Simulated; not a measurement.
Ti

Input

```
crystal:
  lattice:
    - [3.214281486, 3.391126522, -3.2825355173]
    - [-3.2048284575, -3.1184747317, -3.0004306985]
    - [-3.2391391557, 3.1433324014, 3.009883727]
  atoms:
    - { symbol: Ti, position: [-0.0031088292, 0.4975923501, -0.0027218349] }
    - { symbol: Ti, position: [0.5005752477, 0.4998802734, 0.0042295092] }
    - { symbol: Ti, position: [0.0035727962, 0.5039557583, 0.5012485879] }
    - { symbol: Ti, position: [0.4973583519, 0.5003093201, 0.4960475554] }
    - { symbol: Ti, position: [-0.0001596749, -0.0027404551, -0.0015870952] }
    - { symbol: Ti, position: [0.500512924, -0.0017493749, 0.0001549281] }
    - { symbol: Ti, position: [0.0012411147, 0.0046341893, 0.5033263179] }
    - { symbol: Ti, position: [0.5000080696, -0.0018820613, 0.4993020316] }
basis:
  ecutwfc: 420
kpoints:
  mp_grid: { grid: [8, 8, 8] }
hamiltonian:
  xc: pbesol
scf:
  occupations: { method: gaussian, width: 0.15 }
output:
  forces: true
  stress: true
  eigenvalues: true
  write_density: true
  write_potential: true
  elf: true
  volumetric_format: npy
```

Run with:

```sh
dft run input.yaml --threads 2 --pin off --max-ram 5120MiB --backend cpu --events-out ev --progress --plain --runs-dir out
```

Below, planes, directions and counts refer to the conventional cell (a = 5.39 Å, b = 5.43 Å, c = 5.71 Å, α = 108.12°, β = 111.02°, γ = 106.82°).

Space group P1; computed without spin polarisation.

Theory: DFT PBEsol, scalar-relativistic, plane waves, PAW.

Question: What will maps of the valence pseudo-density and electron localisation function show?

Answer: Ti–Ti (2.68 Å): ρ at the midpoint is about 0.22 e/Å³; the ELF is about 0.15 at the midpoint: no localised pair shows between them.
Ti–Ti (2.71 Å): ρ at the midpoint is about 0.22 e/Å³; the ELF is about 0.15 at the midpoint (no shared electron pair shows on this line).

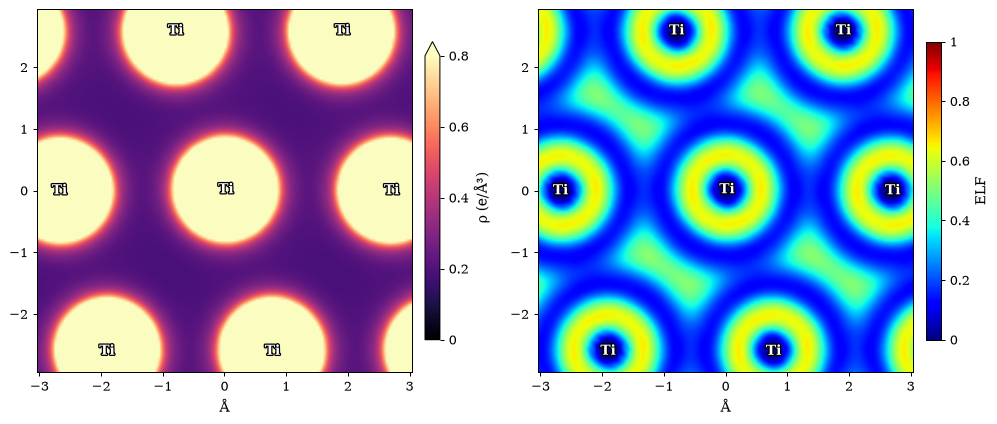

Computed valence pseudo-density and electron localisation function on the (001) plane of the conventional cell, in this order. 

Time and hardware: the PBEsol single point behind this (8 atoms in its input) needed 2.2 min of wall time on 2 threads of Arm Neoverse V2, with a peak memory of 1.4 GiB. The host was shared, so the time is rough. The program was a development build.
